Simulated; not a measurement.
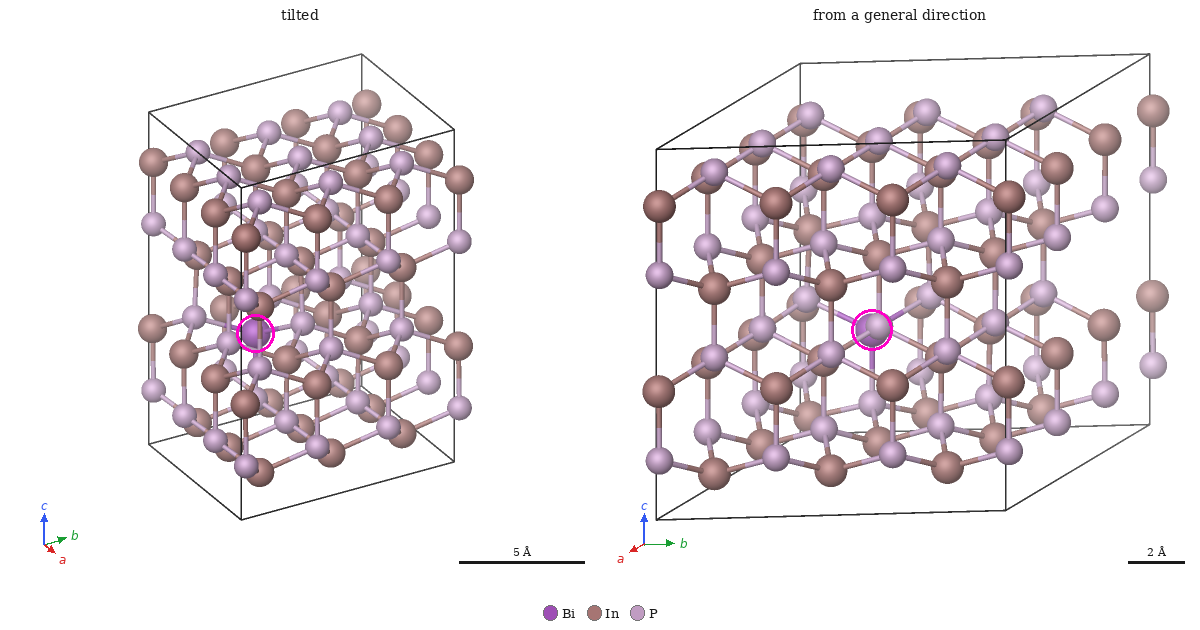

We look at a ball-and-stick model of the crystal slightly off an axis and from a general direction. The supercell is outlined; an atom on or near a face, edge or corner is repeated at each equivalent position. The host is InP, in a cell of 72 sites, and the cell carries a charge of +2. A ring marks the defect's site.

Question: Describe the defect.

Answer: Bismuth on an indium site (a substitutional impurity). It is bonded to four P in a tetrahedral arrangement at about 2.7 Å.

The atoms were relaxed in the host's cell with the program, DFT PBE, scalar-relativistic, plane waves, PAW.

Time and hardware: the PBE relaxation behind this (72 atoms in its input) took 2.9 min (wall time) on 4 threads of Arm Neoverse N1, with a peak memory of 2.5 GiB. The machine was shared, and the program was a development build.
